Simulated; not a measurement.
# Calculations on YRh

### Relaxation

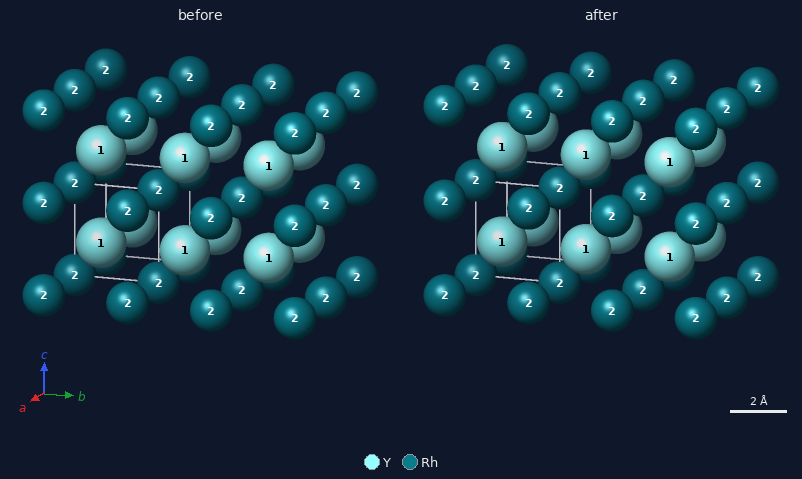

The structure of a crystal of YRh (set up in P4/mmm) before (left) and after (right) a relaxation, at one scale.

Style: spheres-only. Shown: the cell of the calculation, repeated 2 × 3 × 2 with one cell outlined, slightly off an axis.

Case: biaxial strain in the a-b plane of -4.0 %; c and atoms relaxed.

These are results of DFT PBEsol, scalar-relativistic, plane waves, PAW, not measurements. (plane-wave cutoff 420 eV; k-point mesh 16 × 16 × 16; occupations gaussian; smearing width 0.1 eV; no spin polarisation; cell relaxed at fixed a, b, gamma; force threshold 0.008 eV/Å; at most 40 steps)

### Describe what moved and what it gained.

The atoms keep their places relative to the cell (all moves are under 0.005 Å). The drawn cell changes as follows: a = b unchanged at 3.248 Å, c 3.465 → 3.548 Å (+2.4 %); the volume changes by +2.4 %. Among the contacts that change: Y1–Y1 3.465 → 3.548 Å, Y1–Rh2 2.877 → 2.902 Å. The space group stays P4/mmm (No. 123). The energy falls by 6.4 meV per atom in 3 accepted moves (4 points after the start). All forces vanish by symmetry, so only the cell relaxes. Pressure: 7.80 GPa at the start and 4.24 GPa at the end. At 1 point the geometry stayed and the basis and grid were re-selected for the new cell (energy shift of 0.1 meV per atom at most each time).

### Relaxation

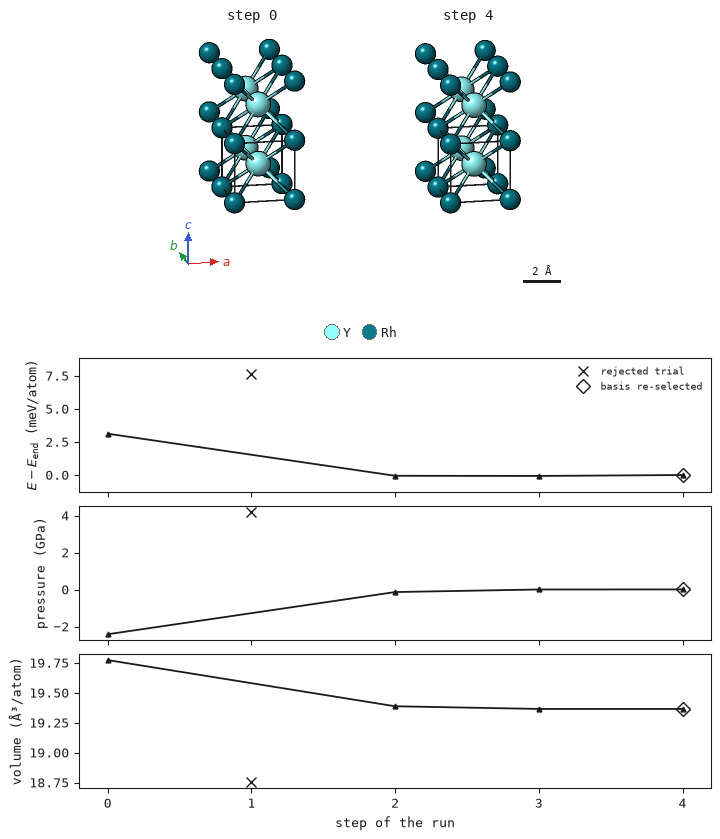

First and last geometry of a relaxation of crystalline YRh (set up in Pm-3m), with the history of the run. The picture is a ball-and-stick view of the cell of the calculation, repeated 1 × 2 × 2 with one cell outlined, seen slightly off an axis.

Theory: DFT PBEsol, scalar-relativistic, plane waves, PAW. (plane-wave cutoff 420 eV; k-point mesh 12 × 12 × 12; occupations gaussian; smearing width 0.1 eV; no spin polarisation; cell and atoms relaxed; force threshold 0.005 eV/Å; at most 80 steps)

Question: What do the curves and the structures tell?

Answer: It converged. No atom moves by more than 0.005 Å relative to the cell. The drawn cell changes as follows: a = b = c 3.407 → 3.383 Å (−0.7 %); the volume changes by −2.1 %. Among the contacts that change: Y–Y 3.407 → 3.383 Å, Rh–Y 2.951 → 2.930 Å. The space group stays Pm-3m (No. 221). After 2 accepted moves (4 points after the start) the energy has fallen by 3.1 meV per atom. All forces vanish by symmetry, so only the cell relaxes. Pressure: −2.42 GPa at the start and 0.01 GPa at the end. The line search rejected the trial step at point 1 of the run, counted from 0. The SCF was repeated once at an unchanged geometry on a basis and grid sized afresh for the cell, which shifted the energy by 0.1 meV per atom at most.

| step | E − E(0), meV/atom | pressure, GPa | volume, Å³/atom | note |
| --- | --- | --- | --- | --- |
| 0 | 0.00 | -2.42 | 19.774 |  |
| 1 | 4.51 | 4.20 | 18.752 | rejected |
| 2 | -3.18 | -0.13 | 19.388 |  |
| 3 | -3.20 | 0.00 | 19.365 |  |
| 4 | -3.13 | 0.01 | 19.365 | same geometry, new basis |

### Series

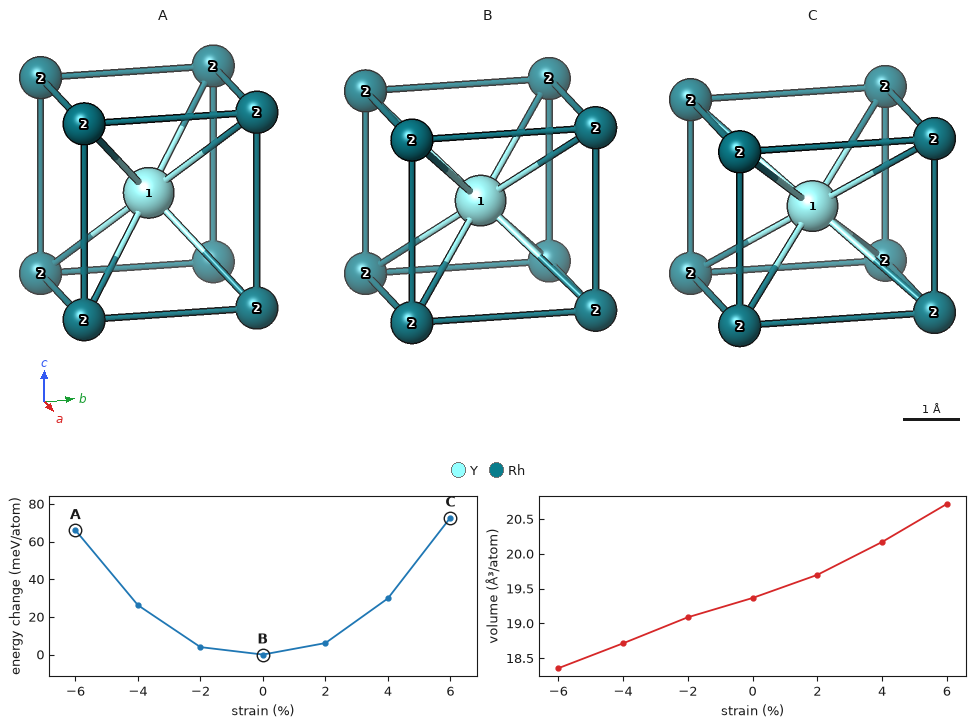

Members of a series of calculations on solid YRh (set up in Pm-3m), marked on the first curve. Style: ball-and-stick. Shown: the cell of the calculation, slightly off an axis.

Theory: DFT PBEsol, scalar-relativistic, plane waves, PAW. Settings: plane-wave cutoff 420 eV; k-point mesh 16 × 16 × 16; occupations gaussian; smearing width 0.1 eV; no spin polarisation.

Describe the series.

Answer. Biaxial strain in the a–b plane, c and atoms relaxed. A (strain −6.0 %): energy change 66.1 meV/atom, volume 18.36 Å³ per atom. B (strain 0.0 %): energy change 0.0 meV/atom, volume 19.37 Å³ per atom. C (strain 6.0 %): energy change 72.7 meV/atom, volume 20.72 Å³ per atom. The rest compares A with C. The volume changes by +12.9 %, with a = b 3.180 → 3.586 Å (+12.8 %), c 3.630 → 3.221 Å (−11.2 %). Some distances before and after: Y–Y 3.630 → 3.221 Å, Rh–Rh 3.630 → 3.221 Å, Y–Y 3.180 → 3.586 Å.

Wall times with 2 atoms in the input, where recorded: PBEsol single point, 5.4 s on one thread; PBEsol cell relaxation (7 runs), 9.6 to 79 s each on 1 to 2 threads. They ran on Arm Neoverse V1 or Intel Xeon Platinum 8488C (Sapphire Rapids). Launch command of the longest: `dft run input.yaml --threads 1 --pin off --max-ram 2560MiB --backend cpu --events-out ev --progress --plain --runs-dir out`. The times give a sense of scale, and aren't a controlled comparison. The hosts were shared with other jobs. The program was a development build.
